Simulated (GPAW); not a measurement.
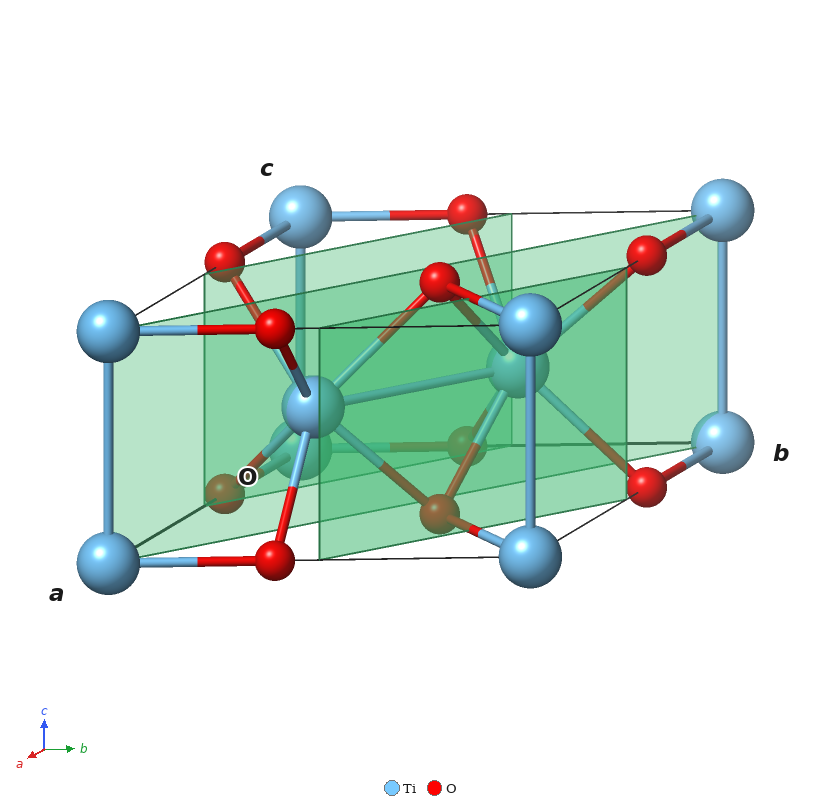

For TiO, a cell listed in the Materials Project, as set up for an electronic-structure calculation: every member of one family of equally spaced planes, hx + ky + lz = a whole number, that cuts the unit cell is shaded (one member passes through the origin O, touching the cell only at an edge or corner). Geometry calculated from the standardised cell; symmetry tolerance 0.002 Å.

a = 4.989 Å, b = 4.989 Å, c = 2.873 Å, α = 90.00°, β = 90.00°, γ = 120.00°.

**Which (hkl) family is drawn?**

(2 2 0), in four indices (2 2 −4 0); the opposite sign names the same planes. The member next to the origin meets the axes a at 1/2, b at 1/2, c never.

**What is the spacing?**

d = 1.247 Å.

**Which atoms of the cell lie in these planes (within 0.03 Å)?**

all 3 Ti.

Timing: the PBE single point behind this (6 atoms in its input) took 1.9 min of wall time on one thread of Arm Neoverse V2. The host was shared with other jobs, which can slow a run.
